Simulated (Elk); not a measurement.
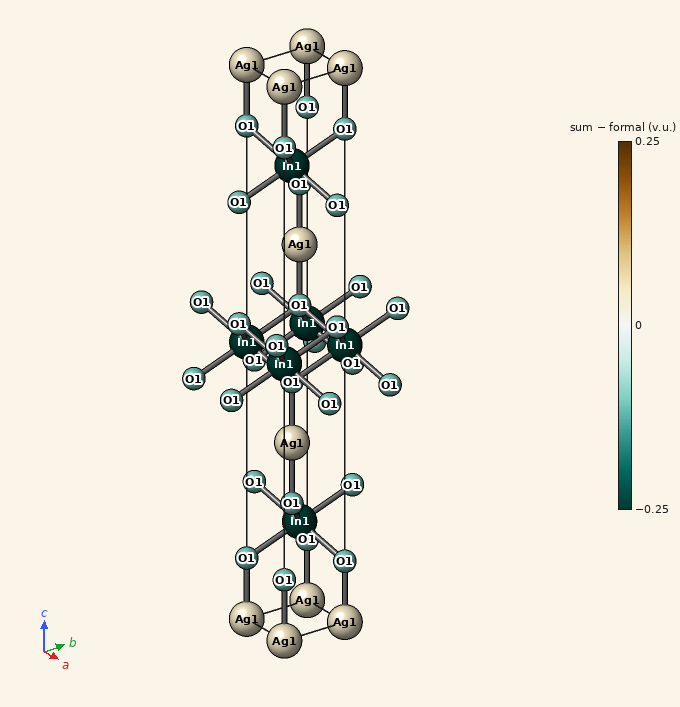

Atoms of InAgO$_{2}$ (R-3m, No. 166) coloured by their computed bond-valence sum less the size of their formal valence (view slightly off an axis).

Bond valence s = exp((R0 − d)/b), R0 fitted to published crystal structures with b = 0.37 Å; R0 in Å: In3+–O 1.892; Ag+–O 1.824.

Origin of the cell: the input geometry of an electronic-structure calculation (not necessarily at equilibrium).

```xyz
12
Lattice="3.2887 0.0000 0.0000 -1.6444 2.8481 0.0000 0.0000 0.0000 18.9559" Properties=species:S:1:pos:R:3 pbc="T T T"
In    1.6444    0.9494   15.7966
Ag    0.0000    0.0000    0.0000
O     0.0000    0.0000   16.8741
O     0.0000    1.8988   14.7191
In    0.0000    1.8988    3.1593
Ag    1.6444    0.9494    6.3186
O     1.6444    0.9494    4.2368
O     0.0000    0.0000    2.0818
In    0.0000    0.0000    9.4779
Ag    0.0000    1.8988   12.6373
O     0.0000    1.8988   10.5555
O     1.6444    0.9494    8.4004
```

Site labels: In1 at 0.667, 0.333, 0.833; Ag1 at 0.000, 0.000, 0.000; O1 at 0.000, 0.000, 0.890.

Question: Which site departs most from its formal valence?

Answer: In1, whose sum is 2.75 against 3: it is underbonded, its bonds being long for the ion.

Question: Give the sums of all sites.

Answer:
```tsv
site	x, y, z	formal valence	bond-valence sum	difference
In1	0.667, 0.333, 0.833	+3	2.75	-0.25
Ag1	0.000, 0.000, 0.000	+1	1.04	0.04
O1	0.000, 0.000, 0.890	−2	1.90	-0.10
```

Question: Is the structure strained by this measure?

Answer: The global instability index (root mean square of the differences over all atoms) is 0.14 v.u.: moderate strain, common in real structures. The cell was not relaxed for this table, and a volume that is off by a few per cent shifts all sums together.

Timing: the calculation behind this (4 atoms in its input) took 11 min of wall time on one thread (processor not recorded). Launch command: `OMP_NUM_THREADS=1 elk`.
